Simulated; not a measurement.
Read the following structure.

```xyz
6
Lattice="4.4080 0.0000 0.0000 0.0000 4.4080 0.0000 0.0000 0.0000 7.2020" Properties=species:S:1:pos:R:3 pbc="T T T"
Ba    2.2040    0.0000    1.5484
Ba    0.0000    2.2040    5.6536
H     2.2040    2.2040    0.0000
H     0.0000    0.0000    0.0000
Cl    2.2040    0.0000    4.6813
Cl    0.0000    2.2040    2.5207
```

Question: Say what kind of structure these coordinates give.

Answer: The structure is one of BaHCl. The atoms follow space group P4/nmm (No. 129); the Bravais lattice is primitive tetragonal. The structure type is PbFCl type. One cell contains 2 Ba, 2 H, 2 Cl, 6 atoms in all. Ba is coordinated by five Cl and four H (3.13 to 3.27 Å to Cl, 2.69 Å to H). Each H is bonded to four Ba in a tetrahedral arrangement at 2.69 Å. Cl bonds to five Ba at 3.13 to 3.27 Å. The bonds build a three-dimensional framework.

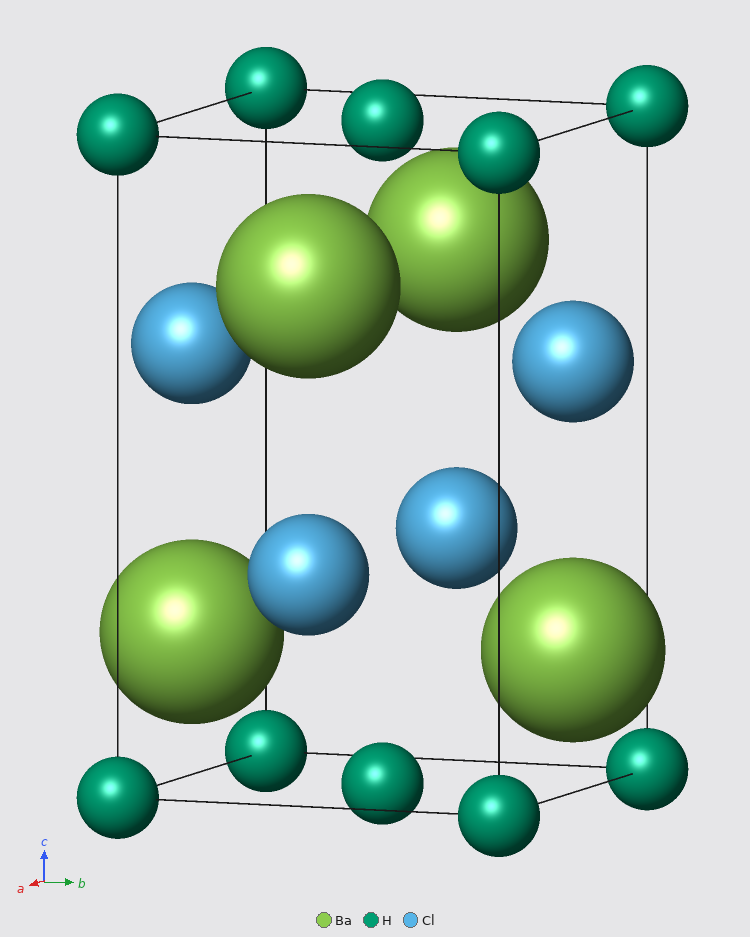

A spheres-only picture of a crystal structure, seen slightly off an axis. Atoms at the boundary of the conventional unit cell (the box) are drawn once for each face, edge or corner they touch. Colours: barium green, hydrogen teal, chlorine blue.

Provenance: a structure as deposited in the Crystallography Open Database. Earlier steps of the study may have refined or changed the cell and positions. It went into a calculation with the program.

The PBE single point behind this (18 atoms in its input) needed 2.4 s on 4 threads of Intel Xeon Platinum 8488C (Sapphire Rapids), with a peak memory of 0.91 GiB. Command: `dft run input.yaml --threads 4 --pin off --max-ram 5120MiB --backend cpu --events-out ev --progress --plain --runs-dir out`. The host was shared with other jobs. The program was a development build.
